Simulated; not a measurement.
System: NbH₂, space group Fm-3m (No. 225).

Structure:
```
CELL_PARAMETERS angstrom
0.00000 2.28140 2.28140
2.28140 0.00000 2.28140
2.28140 2.28140 0.00000
ATOMIC_POSITIONS crystal
Nb 0.00000 0.00000 0.00000
H 0.25000 0.25000 0.25000
H 0.75000 0.75000 0.75000
```

Input of one of the runs behind the figure:
```
crystal:
  lattice:
    - [0.0, 2.281403013, 2.281403013]
    - [2.281403013, 0.0, 2.281403013]
    - [2.281403013, 2.281403013, 0.0]
  atoms:
    - { symbol: Nb, position: [0.0, 0.0, 0.0] }
    - { symbol: H, position: [0.25, 0.25, 0.25] }
    - { symbol: H, position: [0.75, 0.75, 0.75] }
basis:
  ecutwfc: 420
kpoints:
  mp_grid: { grid: [16, 16, 16] }
hamiltonian:
  xc: pbe
scf:
  occupations: { method: fermi_dirac, width: 0.15 }
output:
  eigenvalues: true
phonons:
  method: dfpt
  qmesh: [4, 4, 4]
  temperatures: { t_max: 1000, t_step: 100 }
  qpath:
    path:
      - [[0.0, 0.0, 0.0], [0.5, 0.0, 0.5], [0.625, 0.25, 0.625]]
      - [[0.375, 0.375, 0.75], [0.0, 0.0, 0.0], [0.5, 0.5, 0.5], [0.5, 0.25, 0.75], [0.5, 0.0, 0.5]]
    npoints: 8
```

Method: mode Grüneisen parameters, minus d ln(frequency) over d ln(volume), from cells at 0.98 and 1.02 times the rest volume with shape and atoms relaxed, modes matched by rank; plane waves with PAW datasets, Γ-centred k mesh. Level: PBE, no spin polarisation.

```
       setting            value
   wave cutoff           420 eV
        k mesh         16×16×16
   occupations      Fermi–Dirac
smearing width          0.15 eV
 phonon method  linear response
        q mesh            4×4×4
```

What does the calculation give for the mode Grüneisen parameters against frequency?

They run from 0.43 to 2.48; none is negative, so every mode shown stiffens under compression.

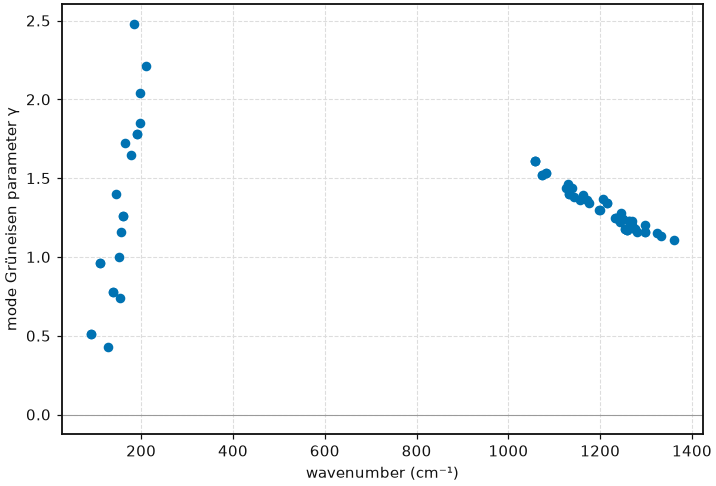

Limits of the calculation: metal sensitive to the k mesh.

Wall time of the runs: PBE single point (2 runs, 3 atoms), 1.1 to 1.5 s each; PBE cell relaxation (3 atoms), 5.3 s; PBE phonon run (3 runs), 6.4 to 7.1 min each. They ran on 2 threads (processor not recorded). Each time covers all that its run computed. The program was a development build.
